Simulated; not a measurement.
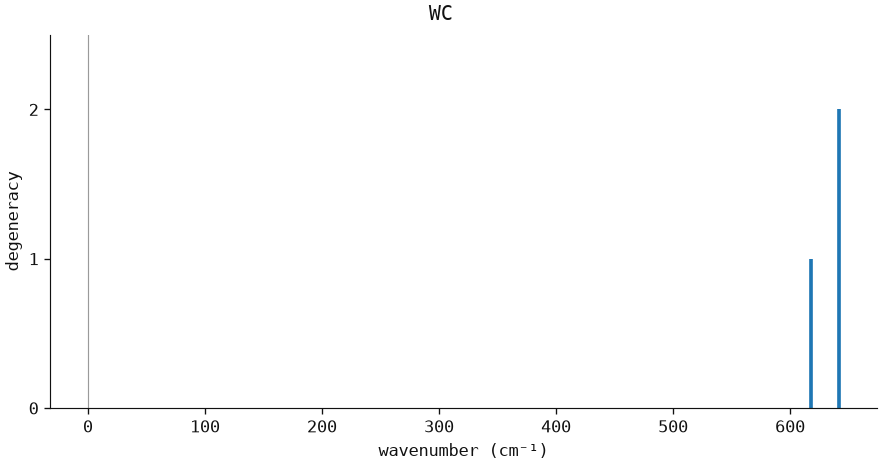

The figure shows the zone-centre optical phonon frequencies (the three acoustic modes are left out) for WC, space group P-6m2 (No. 187).

The given structure:
```xyz
2
Lattice="2.8782 0.0000 0.0000 -1.4391 2.4926 0.0000 0.0000 0.0000 2.8109" Properties=species:S:1:pos:R:3 pbc="T T T"
W     0.0000    0.0000    0.0000
C     1.4391    0.8309    1.4054
```

Method: harmonic phonon frequencies at the zone centre with atoms at rest in the given cell, without the long-range term of polar modes, the three translations left out, imaginary frequencies are negative; plane waves with PAW datasets, Γ-centred k mesh. Level: PBEsol, no spin polarisation.

- wave cutoff: 420 eV
- k mesh: 18×18×14
- occupations: Fermi–Dirac
- smearing width: 0.15 eV
- volume relative to the relaxed cell: 0.98
- phonon method: linear response

This calculation gives: highest mode 641.9 cm⁻¹ and lowest optical mode 617.6 cm⁻¹.

Now the cell is expanded by 4.1 % in volume, to 10.49 Å³/atom, with its shape relaxed. How do these quantities change?

The highest mode falls from 641.9 to 603.2 cm⁻¹ (−6.0 %) and the lowest optical mode falls from 617.6 to 564.6 cm⁻¹ (−8.6 %). The shift of the highest mode amounts to a Grüneisen parameter of 1.55.

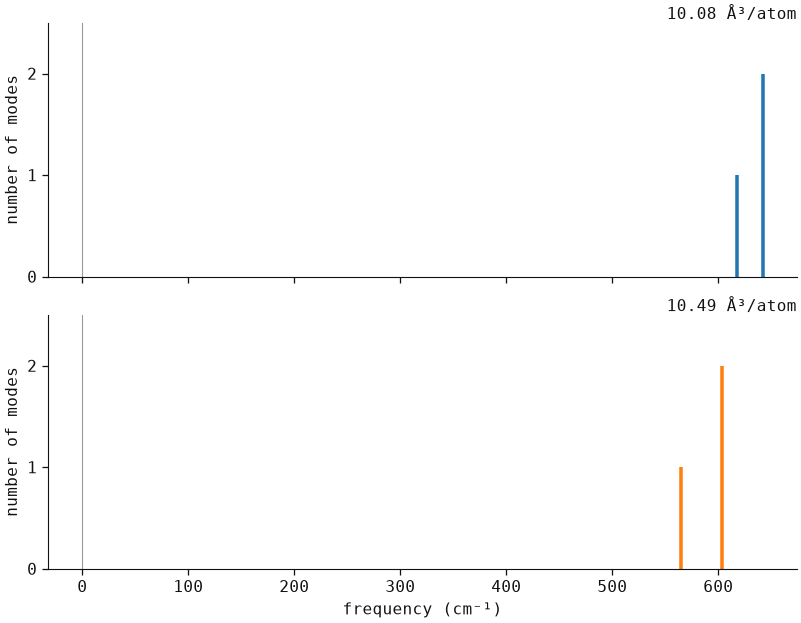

The two results together.

For both, limits of the calculation: metal sensitive to the k mesh.

Time and hardware: of two timed runs behind this (PBEsol phonon), the shorter took 38 s of wall time and the longer 40 s, on one thread of Intel Xeon 6975P-C (Granite Rapids). Launch command: `dft run input.yaml --threads 1 --pin off --max-ram 3072MiB --backend cpu --events-out ev --progress --plain --runs-dir out`. The hosts were shared, so the times are rough. The program was a development build.
